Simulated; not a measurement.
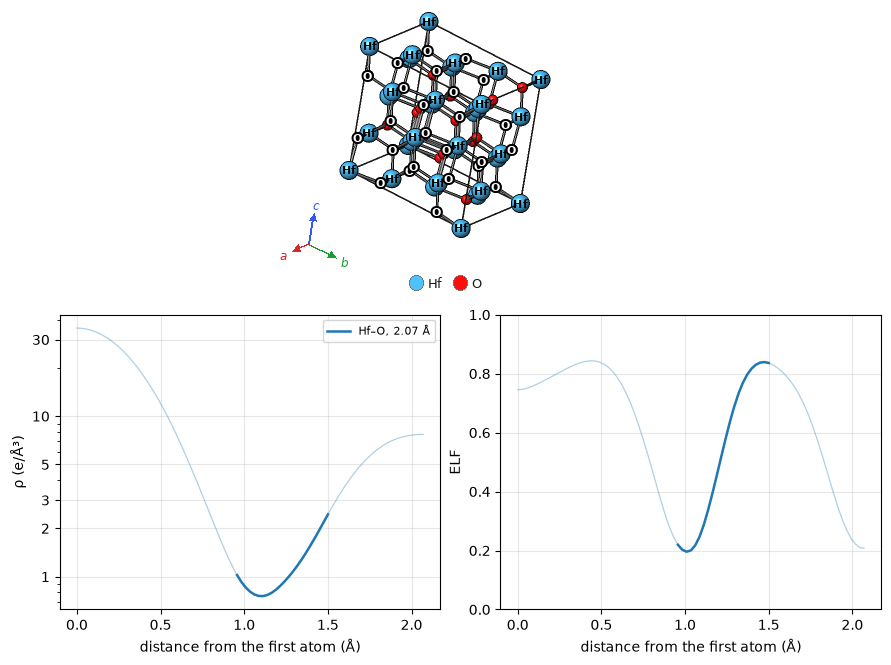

Figure 1: HfO$_{2}$. Valence charge density (pseudo) and ELF along straight lines between neighbouring atoms. Thin, pale parts lie inside the atomic spheres. The structure is drawn too.

Space group P4₂/nmc; a structure from a database of computed crystals, not necessarily the ambient phase.

All numbers below come from an electronic-structure code, DFT PBE, scalar-relativistic, plane waves, PAW.

Core electrons are frozen (PAW), and the valence fields are smoothed inside the atomic spheres.

**What can be read from the curves?**

Hf–O (2.07 Å): ρ is about 0.81 e/Å³ halfway; the ELF peaks at about 0.85 in the valence shell of O, 0.6 Å from its nucleus, and drops to about 0.20 between the two atoms (no shared electron pair shows on this line).

Timing: a run of the PBE single point behind this (48 atoms in its input) took 23 s on 4 threads of Arm Neoverse V1, with a peak memory of 2.7 GiB. The host was shared, so the time is rough. The program was a development build.
